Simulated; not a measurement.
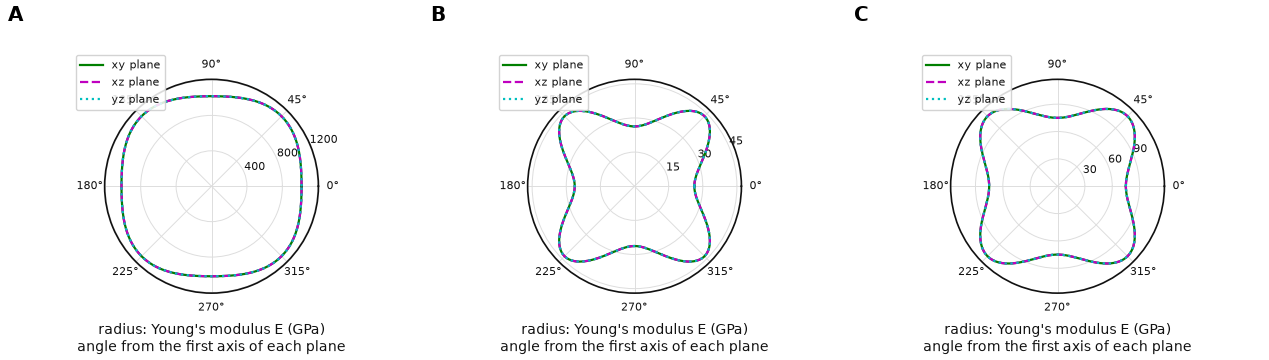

Each panel shows the Young's modulus as a function of direction in the xy, xz and yz planes for one of these solids: AlAs, F-43m (No. 216), 22.7 Å³/atom; C, Fd-3m (No. 227), 5.7 Å³/atom; CdTe, F-43m (No. 216), 32.9 Å³/atom.

Calculation: all-electron LAPW DFT, no spin polarisation; elastic constants in Voigt order on the axes of the given cell. Level: LDA.

Q: Match the panels to the solids.

A: A is C (E along x, y, z: 1020, 1020, 1020 GPa); B is CdTe (E along x, y, z: 26.3, 26.3, 26.3 GPa); C is AlAs (E along x, y, z: 75, 75, 75 GPa).

For C, limits of the calculation: cell stressed by over 3 GPa.

Run times: 3 timed runs behind this (LDA elastic-constant) took 36 s to 2.2 min of wall time each, on one thread of various Arm Neoverse and Intel Xeon processors. Shared hosts; development build.
